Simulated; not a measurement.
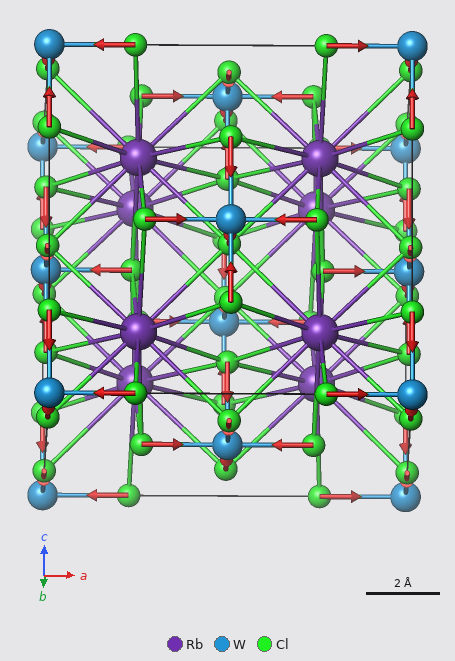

This is a relaxation of crystalline Rb₂WCl₆ (built on the database type) (coarse preliminary run). The starting structure is drawn; red arrows show the displacements (the part carried along by the change of the cell is left out), magnified 30 times.

A ball-and-stick model of the conventional cell (4 times the calculation's cell), seen from a free direction. Lengths and directions refer to the drawn axes.

Case: structure reported for this formula (Fm-3m, No. 225).

Level of theory: DFT PBE, scalar-relativistic, plane waves, PAW. Set-up: plane-wave cutoff 420 eV; k-point mesh 4 × 4 × 4; occupations gaussian; smearing width 0.1 eV; collinear spin; cell and atoms relaxed; force threshold 0.04 eV/Å; at most 70 steps.

Question: What happened in the run?

Answer: After 2 accepted moves (3 points after the start) the energy has fallen by 13.8 meV per atom. Largest force component: 0.43 eV/Å at the start, 0.026 eV/Å at the end. Pressure: 2.49 GPa at the start and 0.11 GPa at the end. The SCF was repeated once at an unchanged geometry on a basis and grid sized afresh for the cell, which shifted the energy by 0.1 meV per atom at most. The largest moves relative to the cell, 0.039 Å, are those of Cl atoms. Rb and W stay in place. Cell: a = b = c 9.957 → 10.262 Å (+3.1 %). Volume +9.5 %. Near-neighbour distances that change, for instance: Cl–Rb 3.523 → 3.632 Å, Cl–W 2.360 → 2.393 Å. The space group stays Fm-3m (No. 225). The run took 64 s on 1 thread of Arm Neoverse V2, with other jobs on the host, peak memory 0.62 GiB.
